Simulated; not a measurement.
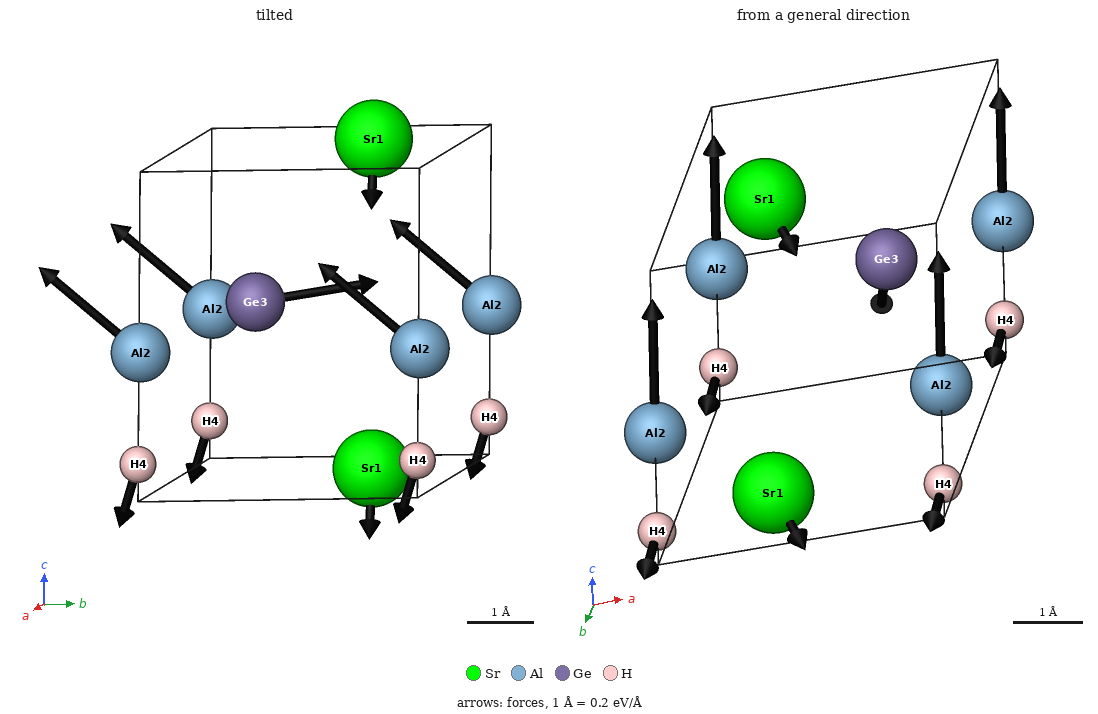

We look at a spheres-only model of the crystal slightly off an axis and from a general direction. Thin lines show the cell (the run's own, in a reduced setting), with boundary atoms drawn in all their periodic places. The arrows are the computed forces on the atoms.

System: SrAlGeH. Results below were computed with DFT PBE, scalar-relativistic, plane waves, PAW; the settings were a basis cut at 420 eV, k-points about 0.18 Å⁻¹ apart, Gaussian smearing of 0.05 eV, no spin polarisation.

> Are the atoms in equilibrium?

No. The atoms still feel forces of up to about 0.32 eV/Å, far above a usual threshold of 0.01 to 0.03 eV/Å.

> On average, how strongly is each element pushed?

Mean magnitudes: about Sr 0.11 eV/Å, Al 0.32 eV/Å, Ge 0.3 eV/Å, H 0.16 eV/Å.

Its origin is a structure listed in the Materials Project. The cell was then strained or its atoms displaced on purpose. It was run through an electronic-structure code as a DFT input.

Timing: the PBE single point behind this (4 atoms in its input) took 67 s of wall time on one thread (processor not recorded). The program was a development build.
